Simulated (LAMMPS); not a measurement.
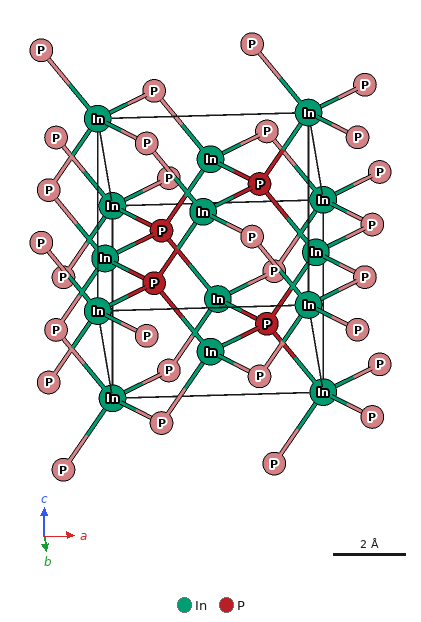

Figure 1. The starting structure (ball-and-stick view of the cell 4 times as large as that of the calculation, set on its symmetry axes, seen at an oblique angle; neighbours outside the cell are drawn fainter). Near neighbours in the crystal (not all of them lie inside the picture): In has 4 P at 2.56 Å; P has 4 In at 2.56 Å.

InP: geometry relaxation

System: InP (2 atoms in the cell).
Method: classical potential InP.vashishta (style vashishta) (LAMMPS 22 Jul 2025 update 4).

The structure derives from an entry of the Crystallography Open Database. The geometry comes from this level: r2SCAN.

**What the program printed**
```
using 1 OpenMP thread(s) per MPI task
Reading data file ...
  triclinic box = (0 0 0) to (4.1773229 3.6176677 3.4107699) with tilt (2.0886615 2.0886615 1.2058893)
WARNING: Triclinic box skew is large. LAMMPS will run inefficiently. (src/src/domain.cpp:221)
  1 by 1 by 1 MPI processor grid
  reading atoms ...
  2 atoms
  read_data CPU = 0.000 seconds
Neighbor list info ...
  max neighbors/atom: 2000, page size: 100000
  master list distance cutoff = 8
  ghost atom cutoff = 8
  binsize = 4, bins = 3 2 1
  1 neighbor lists, perpetual/occasional/extra = 1 0 0
  (1) pair vashishta, perpetual
      attributes: full, newton on
      pair build: full/bin/atomonly
      stencil: full/bin/3d
      bin: standard
Setting up cg style minimization ...
  Unit style    : metal
  Current step  : 0
WARNING: Energy due to 6 extra global DOFs will be included in minimizer energies
 (src/src/min.cpp:222)
Per MPI rank memory allocation (min/avg/max) = 4.237 | 4.237 | 4.237 Mbytes
   Step         PotEng         Press           Pxx            Pyy            Pzz            Pyz            Pxz            Pxy           Volume          Fmax
         0  -6.96107404 -13623.69800338 -13623.69950771 -13623.69917501 -13623.69532740 -0.00006395 -0.00000000 0.00000000 51.54412146 0.00000006
        10  -6.96549723 -293.03895373 -270.88974157 -314.70560783 -293.52151180 -168.24629369 25.76317099 168.79578303 50.54523030 0.00951315
        20  -6.96550762 -0.30096932 -1.94456765 1.33623039 -0.29457070 -1.04770570 0.24687716 -0.60773896 50.52472631 0.00003813
        28  -6.96550762 -0.00248102 -0.00278287 -0.00216446 -0.00249573 0.00029167 0.01232113 0.01702255 50.52470544 0.00000029
Loop time of 0.000671108 on 1 procs for 28 steps with 2 atoms

27.9% CPU use with 1 MPI tasks x 1 OpenMP threads

Minimization stats:
  Stopping criterion = force tolerance
  Energy initial, next-to-last, final =
     -6.96107404479559  -6.96550761576472  -6.96550761576474
  Force two-norm initial, final = 0.75914445 8.993673e-07
  Force max component initial, final = 0.4382923 6.2399219e-07
  Final line search alpha, max atom move = 1 6.2399219e-07
  Iterations, force evaluations = 28 49

MPI task timing breakdown:
Section |  min time  |  avg time  |  max time  |%varavg| %total
---------------------------------------------------------------
Pair    | 0.0002183  | 0.0002183  | 0.0002183  |   0.0 | 32.53
Neigh   | 0          | 0          | 0          |   0.0 |  0.00
Comm    | 7.6219e-05 | 7.6219e-05 | 7.6219e-05 |   0.0 | 11.36
Output  | 4.4795e-05 | 4.4795e-05 | 4.4795e-05 |   0.0 |  6.67
Modify  | 0          | 0          | 0          |   0.0 |  0.00
Other   |            | 0.0003318  |            |       | 49.44

Nlocal:              2 ave           2 max           2 min
Histogram: 1 0 0 0 0 0 0 0 0 0
Nghost:            430 ave         430 max         430 min
Histogram: 1 0 0 0 0 0 0 0 0 0
Neighs:              0 ave           0 max           0 min
Histogram: 1 0 0 0 0 0 0 0 0 0
FullNghs:          172 ave         172 max         172 min
Histogram: 1 0 0 0 0 0 0 0 0 0

Total # of neighbors = 172
Ave neighs/atom = 86
Neighbor list builds = 0
Dangerous builds = 0
Setting up cg style minimization ...
  Unit style    : metal
  Current step  : 28
WARNING: Energy due to 6 extra global DOFs will be included in minimizer energies
 (src/src/min.cpp:222)
Per MPI rank memory allocation (min/avg/max) = 5.487 | 5.487 | 5.487 Mbytes
   Step         PotEng         Press           Pxx            Pyy            Pzz            Pyz            Pxz            Pxy           Volume          Fmax
        28  -6.96550762 -0.00248102 -0.00278287 -0.00216446 -0.00249573 0.00029167 0.01232113 0.01702255 50.52470544 0.00000029
        29  -6.96550762 0.00187955 0.00152427 0.00226062 0.00185377 -0.00002846 0.00172744 0.00060232 50.52470514 0.00000005
Loop time of 5.8464e-05 on 1 procs for 1 steps with 2 atoms

100.9% CPU use with 1 MPI tasks x 1 OpenMP threads

Minimization stats:
  Stopping criterion = force tolerance
  Energy initial, next-to-last, final =
     -6.96550761576473  -6.96550761576473  -6.96550761576474
  Force two-norm initial, final = 8.946646e-07 1.4724158e-07
  Force max component initial, final = 6.1985109e-07 7.1288757e-08
  Final line search alpha, max atom move = 1 7.1288757e-08
  Iterations, force evaluations = 1 2

MPI task timing breakdown:
Section |  min time  |  avg time  |  max time  |%varavg| %total
---------------------------------------------------------------
Pair    | 1.4594e-05 | 1.4594e-05 | 1.4594e-05 |   0.0 | 24.96
Neigh   | 0          | 0          | 0          |   0.0 |  0.00
Comm    | 4.967e-06  | 4.967e-06  | 4.967e-06  |   0.0 |  8.50
Output  | 0          | 0          | 0          |   0.0 |  0.00
Modify  | 0          | 0          | 0          |   0.0 |  0.00
Other   |            | 3.89e-05   |            |       | 66.54

Nlocal:              2 ave           2 max           2 min
Histogram: 1 0 0 0 0 0 0 0 0 0
Nghost:            430 ave         430 max         430 min
Histogram: 1 0 0 0 0 0 0 0 0 0
Neighs:              0 ave           0 max           0 min
Histogram: 1 0 0 0 0 0 0 0 0 0
FullNghs:          172 ave         172 max         172 min
Histogram: 1 0 0 0 0 0 0 0 0 0

Total # of neighbors = 172
Ave neighs/atom = 86
Neighbor list builds = 0
Dangerous builds = 0
WARNING: No fixes with time integration, atoms won't move
Setting up Verlet run ...
  Unit style    : metal
  Current step  : 29
  Time step     : 0.001
Per MPI rank memory allocation (min/avg/max) = 3.112 | 3.112 | 3.112 Mbytes
   Step         PotEng         Press           Pxx            Pyy            Pzz            Pyz            Pxz            Pxy           Volume          Fmax
        29  -6.96550762 0.00187955 0.00152427 0.00226062 0.00185377 -0.00002846 0.00172744 0.00060232 50.52470514 0.00000005
Loop time of 1.252e-06 on 1 procs for 0 steps with 2 atoms

159.7% CPU use with 1 MPI tasks x 1 OpenMP threads

MPI task timing breakdown:
Section |  min time  |  avg time  |  max time  |%varavg| %total
---------------------------------------------------------------
Pair    | 0          | 0          | 0          |   0.0 |  0.00
Neigh   | 0          | 0          | 0          |   0.0 |  0.00
Comm    | 0          | 0          | 0          |   0.0 |  0.00
Output  | 0          | 0          | 0          |   0.0 |  0.00
Modify  | 0          | 0          | 0          |   0.0 |  0.00
Other   |            | 1.252e-06  |            |       |100.00

Nlocal:              2 ave           2 max           2 min
Histogram: 1 0 0 0 0 0 0 0 0 0
Nghost:            430 ave         430 max         430 min
Histogram: 1 0 0 0 0 0 0 0 0 0
Neighs:              0 ave           0 max           0 min
Histogram: 1 0 0 0 0 0 0 0 0 0
FullNghs:          172 ave         172 max         172 min
Histogram: 1 0 0 0 0 0 0 0 0 0

Total # of neighbors = 172
Ave neighs/atom = 86
Neighbor list builds = 0
Dangerous builds = 0
```

**Trajectory as extended XYZ (Å, eV, eV/Å), 5 frames, from step=0 to step=29**
```
2
Lattice="4.1773 0.0000 0.0000 2.0887 3.6177 0.0000 2.0887 1.2059 3.4108" Properties=species:S:1:pos:R:3:forces:R:3 step=0 energy=-6.96107 pressure_GPa=-1.36
In    0.0000    0.0000    0.0000    0.0000   0.0000   0.0000
P     2.0887    1.2059    0.8527    0.0000   0.0000   0.0000
2
Lattice="4.1498 0.0000 0.0000 2.0755 3.5944 0.0000 2.0769 1.2005 3.3886" Properties=species:S:1:pos:R:3:forces:R:3 step=10 energy=-6.96550 pressure_GPa=-0.03
In    0.0145    0.0118    0.0111   -0.0095  -0.0007   0.0000
P     2.0886    1.2102    0.8582    0.0095   0.0007   0.0000
2
Lattice="4.1496 0.0000 0.0000 2.0748 3.5937 0.0000 2.0748 1.1979 3.3881" Properties=species:S:1:pos:R:3:forces:R:3 step=20 energy=-6.96551 pressure_GPa=-0.00
In    0.0139    0.0120    0.0113    0.0000   0.0000   0.0000
P     2.0887    1.2099    0.8584    0.0000   0.0000   0.0000
2
Lattice="4.1496 0.0000 0.0000 2.0748 3.5937 0.0000 2.0748 1.1979 3.3881" Properties=species:S:1:pos:R:3:forces:R:3 step=28 energy=-6.96551 pressure_GPa=-0.00
In    0.0139    0.0120    0.0113    0.0000   0.0000   0.0000
P     2.0887    1.2099    0.8584    0.0000   0.0000   0.0000
2
Lattice="4.1496 0.0000 0.0000 2.0748 3.5937 0.0000 2.0748 1.1979 3.3881" Properties=species:S:1:pos:R:3:forces:R:3 step=29 energy=-6.96551 pressure_GPa=0.00
In    4.1635    0.0120    0.0113    0.0000   0.0000   0.0000
P     2.0887    1.2099    0.8584    0.0000   0.0000   0.0000
```

The run was set up as follows.

**Input**
```
units metal
boundary p p p
atom_style atomic
read_data data.lmp
pair_style vashishta
pair_coeff * * InP.vashishta In P
thermo_style custom step pe press pxx pyy pzz pyz pxz pxy vol fmax
thermo_modify format float %.8f
dump 1 all custom 10 dump.lmp id type x y z fx fy fz
dump_modify 1 sort id format float %.8f
thermo 10
fix 1 all box/relax tri 0.0 vmax 0.001
min_style cg
minimize 0.0 1.0e-6 400 4000
minimize 0.0 1.0e-6 400 4000
unfix 1
undump 1
write_dump all custom end.lmp id type x y z modify sort id format float %.8f
run 0
```

**File data.lmp**
```
crystal

2 atoms
2 atom types

0.0 4.17732290 xlo xhi
0.0 3.61766775 ylo yhi
0.0 3.41076986 zlo zhi
2.08866145 2.08866145 1.20588925 xy xz yz

Masses

1 114.8180
2 30.9738

Atoms

1 1 4.17732290 0.00000000 0.00000000
2 2 2.08866145 1.20588925 0.85269247
```

Launch command:
```bash
lmp -in in.lmp -log none -nocite
```

**Summary**

| quantity | value |
| --- | --- |
| outcome | converged |
| space group (tolerance 0.01 Å) | F-43m (216) |
| potential energy | −6.9655 eV |
| pressure | 0.00 GPa |
| final volume | 50.52 Å³ |
| final cell | a = 4.150 Å, b = 4.150 Å, c = 4.150 Å, α = 60.00°, β = 60.00°, γ = 60.00° |
| hardware | 1 thread of Arm Neoverse V1, 24 GiB of memory available, shared host |
| peak memory | 0.03 GiB |

Cost: the LAMMPS run behind this (2 atoms in its input) took 0.11 s on one thread of Arm Neoverse V1. The machine was shared, so the time is rough.
